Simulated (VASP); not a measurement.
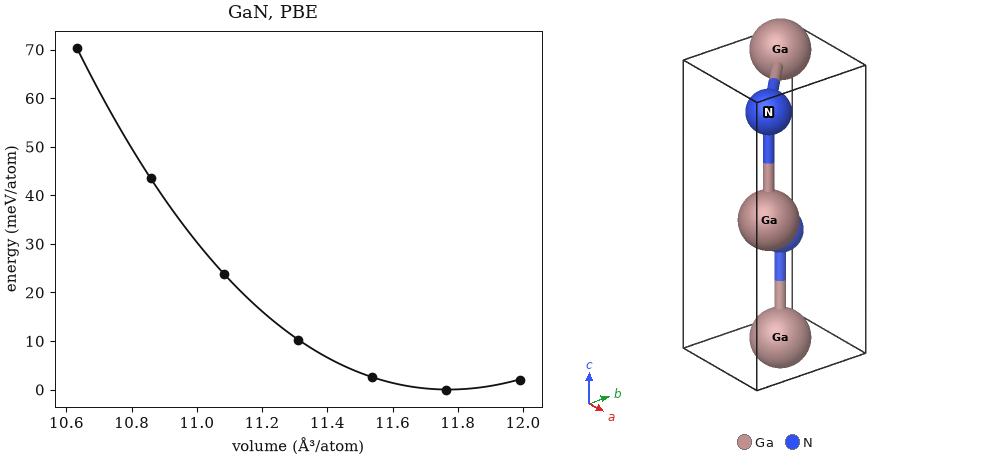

The figure shows the energy against volume for GaN, space group P6_3mc (No. 186). The conventional cell is drawn beside the plot.

Starting cell:
```yaml
crystal:
  lattice:
    - [3.18000, 0.00000, 0.00000]
    - [-1.59000, 2.75396, 0.00000]
    - [0.00000, 0.00000, 5.16600]
  atoms:
    - { symbol: Ga, position: [0.66667, 0.33333, 0.50000] }
    - { symbol: Ga, position: [0.33333, 0.66667, 0.00000] }
    - { symbol: N, position: [0.66667, 0.33333, 0.87500] }
    - { symbol: N, position: [0.33333, 0.66667, 0.37500] }
```

How it was computed, with VASP 6.6.1: plane-wave DFT, no spin polarisation; energies at scaled volumes of the given cell, shape and fractions fixed, counted from the fit's minimum, third-order Birch-Murnaghan fit. Level: PBE.

- k mesh: 10×10×5
- occupations: Fermi–Dirac
- smearing width: 0.05 eV
- potentials: VASP PAW PBE potentials, recommended
- wave cutoff: 520 eV

This calculation gives: equilibrium volume 11.77 Å³/atom and bulk modulus 170 GPa.

Now Ga is replaced by Al on all its sites, which gives AlN in the same structure. The second calculation uses k mesh 10×10×6. What happens?

The equilibrium volume falls from 11.77 to 10.64 Å³/atom (−10 %) and the bulk modulus rises from 170 to 194 GPa (+14 %).

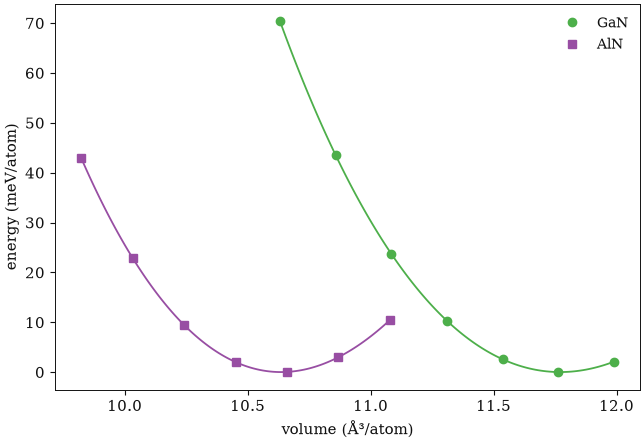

The two results together.

For both, limits of the calculation: the atomic fractions, and in a volume scan the shape, are frozen while scaling, which makes layered, chain and framework solids too stiff.

V0 and the bulk modulus come from third-order Birch–Murnaghan fits.

Wall times with 4 atoms in the input: PBE equation of state (14 runs), 14 s to 4.7 min each; PBE single point (2 runs), 21 to 48 s each. They ran on one MPI rank of Intel Xeon 6975P-C (Granite Rapids) or Intel Xeon Platinum 8488C (Sapphire Rapids). Launch command: `mpirun -np 1 vasp_std > vasp.out`. The times give a sense of scale, and aren't a controlled comparison. The hosts were shared with other jobs.
